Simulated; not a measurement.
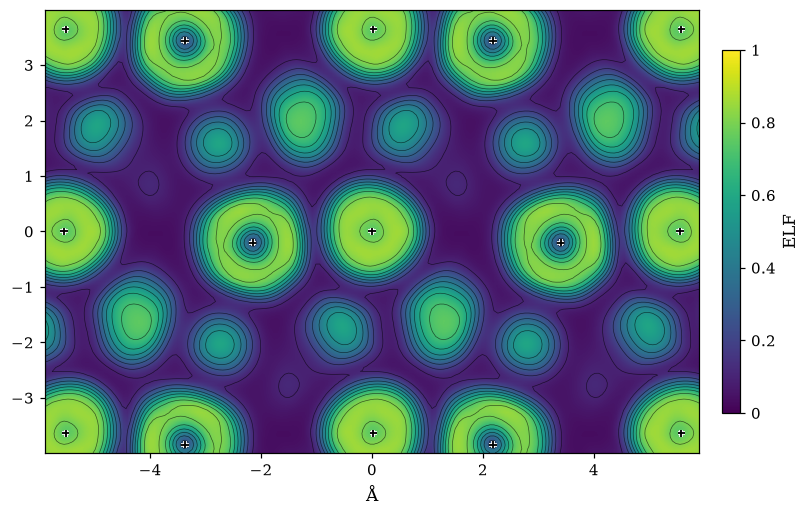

The ELF on a plane through atoms (crosses mark nuclei in the plane).

Computed with an electronic-structure code, Kohn-Sham DFT of a periodic cell, PBE, built-in PAW.

Candidates:
A. SiNi, a = 4.52 Å, b = 4.52 Å, c = 4.52 Å, α = 90.00°, β = 90.00°, γ = 90.00°. Space group P2₁3; a structure from a database of computed crystals, not necessarily the ambient phase; the program warned that a starting moment wasn't kept; spin-polarised, but the moments vanished.
B. Al$_{2}$O$_{3}$, a = 4.85 Å, b = 4.85 Å, c = 13.57 Å, α = 90.00°, β = 90.00°, γ = 120.00°. Space group R-3; a structure from a database of computed crystals, not necessarily the ambient phase.
C. HfO$_{2}$, a = 5.55 Å, b = 3.32 Å, c = 6.49 Å, α = 90.00°, β = 90.00°, γ = 90.00°. Space group Pnma; a structure from a database of computed crystals, not necessarily the ambient phase; computed pressure about 5 GPa in this cell.

Which candidate gave the map?

Answer. Candidate C: HfO$_{2}$ on the (011̄) plane of the conventional cell, which holds Hf and O.

Cost: 3 timed runs behind this (PBE cell relaxation; inputs of 8 to 12 atoms) took 7.2 to 61 s of wall time each, on 4 threads of Arm Neoverse V1 or Intel Xeon Platinum 8488C (Sapphire Rapids). The hosts were shared, so the times are rough. The program was a development build.
